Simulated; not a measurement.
Cell and atoms:

```
Ni
1.0
     3.52387    0.00000    0.00000
     0.00000    3.52387    0.00000
     0.00000    0.00000    3.52387
Ni
4
Direct
  0.00000 0.00000 0.00000
  0.00000 0.50000 0.50000
  0.50000 0.00000 0.50000
  0.50000 0.50000 0.00000
```

Describe what this structure looks like.

The element is nickel. The symmetry is that of Fm-3m (No. 225), on a face-centred cubic lattice. This arrangement goes by the name face-centred cubic (Cu type). The cell holds four atoms. Ni bonds to twelve Ni in a cuboctahedral arrangement at 2.49 Å. The bonds build a three-dimensional framework.

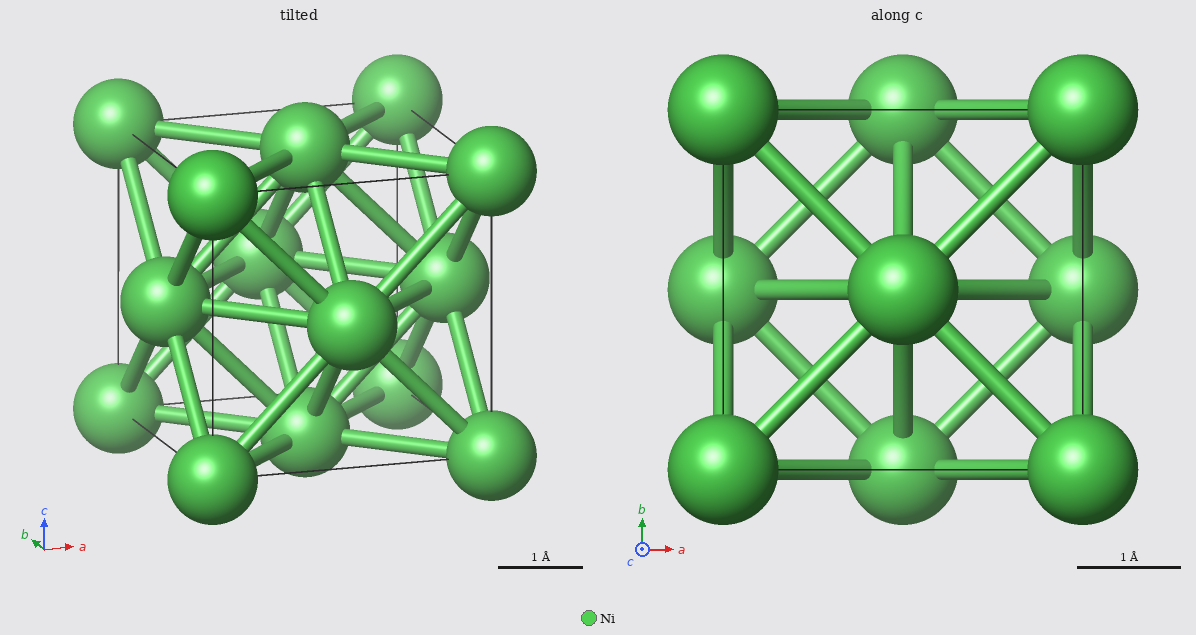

Ball-and-stick representation of a periodic structure, projected slightly off an axis and along the c axis. Atoms at the boundary of the conventional unit cell (the box) are drawn once for each face, edge or corner they touch.

Starting structure: a structure based on an entry of the Crystallography Open Database. Earlier steps of the study, as a rule a relaxation of our own, may have changed the cell and positions, so they can lie some per cent off the listed ones. The program was used for an electronic-structure calculation on it.

A run of the PBE single point behind this took 2.5 s of wall time on one thread of Arm Neoverse N1. Command: `dft run input.yaml --threads 1 --pin off --max-ram 2560MiB --backend cpu --events-out ev --progress --plain --runs-dir out`. The host was shared with other jobs. The program was a development build.
